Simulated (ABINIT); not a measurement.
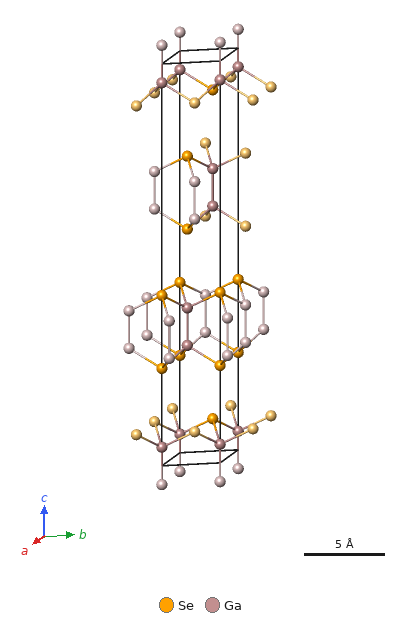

The structure as given in the input (ball-and-stick view of the cell 3 times as large as that of the calculation, set on its symmetry axes, seen slightly off an axis; neighbours outside the cell are drawn fainter). Near neighbours in the crystal (not all of them lie inside the picture): Se has 3 Ga at 2.47 Å; Ga has 1 Ga at 2.44 Å and 3 Se at 2.47 Å.

# G0W0 calculation of GaSe (part 1 of 3)

System: GaSe (R3m, 4 atoms in the cell).
Method: Kohn-Sham DFT of a periodic cell, PBE, PseudoDojo NC SR PBE v0.4.1 standard, G0W0, no spin polarisation (ABINIT 10.8.3).

The structure derives from a Materials Project entry.

Input file
```
# Datasets
ndtset 4

# Pseudopotentials
pp_dirpath "./"
pseudos "Se.upf, Ga.upf"

# Structure
acell 8.9732895 8.9732895 8.9732895 Angstrom
rprim
     0.2103008340     0.1214172431     0.9700677359
    -0.2103008340     0.1214172431     0.9700677359
     0.0000000000    -0.2428344862     0.9700677359
ntypat 2
znucl 34 31
natom 4
typat 1 1 2 2
xred
   0.5759746700   0.5759746700   0.5759746700
   0.7576723700   0.7576723700   0.7576723700
   0.9535395200   0.9535395200   0.9535395200
   0.0468134400   0.0468134400   0.0468134400

# Plane-wave basis
ecut 40.0

# k points
kptopt 1
ngkpt 3 3 3
nshiftk 1
shiftk 0.0 0.0 0.0
istwfk *1

# Exchange and correlation
ixc 11

# Bands and occupations
occopt 1

# SCF cycle
nstep 80
diemac 6.0

# Output
iomode 3
prteig 0
prtebands 0

# Dataset 1: ground state
nband1 29
tolvrs1 1.0e-12
prtden1 1
prtwf1 0

# Dataset 2: empty bands at fixed density
iscf2 -2
getden2 1
nband2 212
nbdbuf2 18
tolwfr2 1.0e-12
nstep2 120
prtden2 0

# Dataset 3: screening
optdriver3 3
getwfk3 2
nband3 194
ecuteps3 5.0
ecutwfn3 24.0
inclvkb3 2
gwcalctyp3 2
nfreqim3 8
nfreqre3 10
freqremax3 30.0 eV

# Dataset 4: self-energy
optdriver4 4
getwfk4 2
nband4 194
ecuteps4 5.0
ecutsigx4 40.0
ecutwfn4 40.0
symsigma4 1
getscr4 3
gwcalctyp4 2
gw_qprange4 0
```

Hardware: 4 threads of Intel Xeon @ 2.50GHz (Skylake/Cascade Lake), 64 GiB of memory available, shared host.

Launched with:
```bash
mpirun --bind-to none -np 4 abinit run.abi > log 2>&1
```

Log
```
.Version 10.8.3 of ABINIT
 DATASET    1 : space group R3 m (#160); Bravais hR (rhombohedral)
================================================================================
 Values of the parameters that define the memory need for DATASET  1.
     intxc =       0    ionmov =       0      iscf =       7    lmnmax =       6
     lnmax =       6     mgfft =     100  mpssoang =       3    mqgrid =    3001
     natom =       4  nloc_mem =       1    nspden =       1   nspinor =       1
    nsppol =       1      nsym =       6    n1xccc =    2501    ntypat =       2
    occopt =       1   xclevel =       2
       mpw =        8777          nfft =     1000000          nkpt =           6
================================================================================
================================================================================

 DATASET    2 : space group R3 m (#160); Bravais hR (rhombohedral)
================================================================================
 Values of the parameters that define the memory need for DATASET  2.
     intxc =       0    ionmov =       0      iscf =      -2    lmnmax =       6
     lnmax =       6     mgfft =     100  mpssoang =       3    mqgrid =    3001
     natom =       4  nloc_mem =       1    nspden =       1   nspinor =       1
    nsppol =       1      nsym =       6    n1xccc =    2501    ntypat =       2
    occopt =       1   xclevel =       2
       mpw =        8777          nfft =     1000000          nkpt =           6
================================================================================
================================================================================

 DATASET    3 : space group R3 m (#160); Bravais hR (rhombohedral)
================================================================================
 Values of the parameters that define the memory need for DATASET  3.
     intxc =       0    ionmov =       0      iscf =       7    lmnmax =       6
     lnmax =       6     mgfft =      80  mpssoang =       3    mqgrid =    3001
     natom =       4  nloc_mem =       1    nspden =       1   nspinor =       1
    nsppol =       1      nsym =       6    n1xccc =    2501    ntypat =       2
    occopt =       1   xclevel =       2
       mpw =        4082          nfft =      512000          nkpt =           6
================================================================================
================================================================================

 DATASET    4 : space group R3 m (#160); Bravais hR (rhombohedral)
================================================================================
 Values of the parameters that define the memory need for DATASET  4.
     intxc =       0    ionmov =       0      iscf =       7    lmnmax =       6
     lnmax =       6     mgfft =     100  mpssoang =       3    mqgrid =    3001
     natom =       4  nloc_mem =       1    nspden =       1   nspinor =       1
    nsppol =       1      nsym =       6    n1xccc =    2501    ntypat =       2
    occopt =       1   xclevel =       2
       mpw =        8777          nfft =     1000000          nkpt =           6
================================================================================
================================================================================

--------------------------------------------------------------------------------
------------- Echo of variables that govern the present computation ------------
--------------------------------------------------------------------------------
 -outvars: echo values of preprocessed input variables --------
            acell      1.6957059603E+01  1.6957059603E+01  1.6957059603E+01 Bohr
              amu      7.89600000E+01  6.97230000E+01
           diemac      6.00000000E+00
             ecut1     4.00000000E+01 Hartree
             ecut2     4.00000000E+01 Hartree
             ecut3     2.40000000E+01 Hartree
             ecut4     4.00000000E+01 Hartree
          ecuteps1     0.00000000E+00 Hartree
          ecuteps2     0.00000000E+00 Hartree
          ecuteps3     5.00000000E+00 Hartree
          ecuteps4     5.00000000E+00 Hartree
         ecutsigx1     0.00000000E+00 Hartree
         ecutsigx2     0.00000000E+00 Hartree
         ecutsigx3     0.00000000E+00 Hartree
         ecutsigx4     4.00000000E+01 Hartree
          ecutwfn1     0.00000000E+00 Hartree
          ecutwfn2     0.00000000E+00 Hartree
          ecutwfn3     2.40000000E+01 Hartree
          ecutwfn4     4.00000000E+01 Hartree
        freqremax1     0.00000000E+00 Hartree
        freqremax2     0.00000000E+00 Hartree
        freqremax3     1.10247967E+00 Hartree
        freqremax4     0.00000000E+00 Hartree
           getden1          0
           getden2          1
           getden3          0
           getden4          0
           getscr1          0
           getscr2          0
           getscr3          0
           getscr4          3
           getwfk1          0
           getwfk2          0
           getwfk3          2
           getwfk4          2
        gwcalctyp1          0
        gwcalctyp2          0
        gwcalctyp3          2
        gwcalctyp4          2
             iscf1          7
             iscf2         -2
             iscf3          7
             iscf4          7
              ixc          11
           jdtset        1    2    3    4
         kptrlatt        3    0    0      0    3    0      0    0    3
          kptrlen      2.13965027E+01
            natom           4
            nband1         29
            nband2        212
            nband3        194
            nband4        194
           nbdbuf1          0
           nbdbuf2         18
           nbdbuf3          0
           nbdbuf4          0
           ndtset           4
          nfreqim1         -1
          nfreqim2         -1
          nfreqim3          8
          nfreqim4         -1
          nfreqre1         -1
          nfreqre2         -1
          nfreqre3         10
          nfreqre4         -1
            ngfft1        100     100     100
            ngfft2        100     100     100
            ngfft3         80      80      80
            ngfft4        100     100     100
             nkpt           6
           npweps1          0
           npweps2          0
           npweps3        407
           npweps4        407
          npwsigx1          0
          npwsigx2          0
          npwsigx3          0
          npwsigx4       8777
            nstep1         80
            nstep2        120
            nstep3         80
            nstep4         80
             nsym           6
           ntypat           2
        optdriver1          0
        optdriver2          0
        optdriver3          3
        optdriver4          4
           prtden1          1
           prtden2          0
           prtden3          1
           prtden4          1
        prtebands           0
           prteig           0
            prtwf1          0
            prtwf2          1
            prtwf3          1
            prtwf4          1
            rprim      2.1030083400E-01  1.2141724310E-01  9.7006773590E-01
                      -2.1030083400E-01  1.2141724310E-01  9.7006773590E-01
                       0.0000000000E+00 -2.4283448620E-01  9.7006773590E-01
          spgroup         160
           tolvrs1     1.00000000E-12
           tolvrs2     0.00000000E+00
           tolvrs3     0.00000000E+00
           tolvrs4     0.00000000E+00
           tolwfr1     0.00000000E+00
           tolwfr2     1.00000000E-12
           tolwfr3     0.00000000E+00
           tolwfr4     0.00000000E+00
            typat      1  1  2  2
           xangst     -1.0275267293E-16  8.3226629947E-17  1.5041057761E+01
                       6.7711516211E-18 -4.4921811354E-17  1.9785928921E+01
                       8.0001377785E-17  4.6723115934E-17  2.4900822457E+01
                      -5.0985530498E-18  3.8773075685E-18  1.2224906609E+00
            xcart     -1.9417441055E-16  1.5727553698E-16  2.8423479811E+01
                       1.2795622121E-17 -8.4889920538E-17  3.7389986807E+01
                       1.5118069371E-16  8.8293892864E-17  4.7055734753E+01
                      -9.6348689026E-18  7.3270494103E-18  2.3101725407E+00
             xred      5.7597467000E-01  5.7597467000E-01  5.7597467000E-01
                       7.5767237000E-01  7.5767237000E-01  7.5767237000E-01
                       9.5353952000E-01  9.5353952000E-01  9.5353952000E-01
                       4.6813440000E-02  4.6813440000E-02  4.6813440000E-02
            znucl       34.00000   31.00000

================================================================================

 chkinp: Checking input parameters for consistency, jdtset=   1.

 chkinp: Checking input parameters for consistency, jdtset=   2.

 chkinp: Checking input parameters for consistency, jdtset=   3.

 chkinp: Checking input parameters for consistency, jdtset=   4.

================================================================================
== DATASET  1 ==================================================================

--- !DatasetInfo
iteration_state: {dtset: 1, }
dimensions: {natom: 4, nkpt: 6, mband: 29, nsppol: 1, nspinor: 1, nspden: 1, mpw: 8777, }
cutoff_energies: {ecut:  40.0, pawecutdg:  -1.0, }
electrons: {nelect:   5.80000000E+01, charge:   0.00000000E+00, occopt:   1.00000000E+00, tsmear:   1.00000000E-02, }
meta: {optdriver: 0, ionmov: 0, optcell: 0, iscf: 7, paral_kgb: 0, }
...

 Exchange-correlation functional for the present dataset will be:
  GGA: Perdew-Burke-Ernzerhof functional - ixc=11
  J.P.Perdew, K.Burke, M.Ernzerhof, PRL 77, 3865 (1996)

 Real(R)+Recip(G) space primitive vectors, cartesian coordinates (Bohr,Bohr^-1):
 R(1)=  3.5660838  2.0588794 16.4494964  G(1)=  0.1402098  0.0809502  0.0202640
 R(2)= -3.5660838  2.0588794 16.4494964  G(2)= -0.1402098  0.0809502  0.0202640
 R(3)=  0.0000000 -4.1177589 16.4494964  G(3)=  0.0000000 -0.1619004  0.0202640
 Unit cell volume ucvol=  7.2464669E+02 bohr^3
 Angles (23,13,12)=  2.42799649E+01  2.42799649E+01  2.42799649E+01 degrees

 getcut: wavevector=  0.0000  0.0000  0.0000  ngfft= 100 100 100
         ecut(hartree)=     40.000   => boxcut(ratio)=   2.07195

--- Pseudopotential description ------------------------------------------------
- pspini: atom type   1  psp file is ./Se.upf
  34.00000  16.00000  171031                  znucl, zion, pspdat
12 -101130 2 -1 1214                          pspcod,pspxc,lmax,lloc,mmax
     nproj     2     2     2

- pspini: atom type   2  psp file is ./Ga.upf
  31.00000  13.00000  171031                  znucl, zion, pspdat
12 -101130 2 -1 1902                          pspcod,pspxc,lmax,lloc,mmax
     nproj     2     2     2

   6.29037851E+03                                ecore*ucvol(ha*bohr**3)
--------------------------------------------------------------------------------

================================================================================

--- !BeginCycle
iteration_state: {dtset: 1, }
solver: {iscf: 7, nstep: 80, nline: 4, wfoptalg: 0, }
tolerances: {tolvrs: 1.00E-12, }
...
```

Run time: the ABINIT run behind this (4 atoms in its input) needed 35 min (wall time) on 4 MPI ranks of Intel Xeon Platinum 8259CL (Skylake/Cascade Lake). The machine was shared with other jobs.
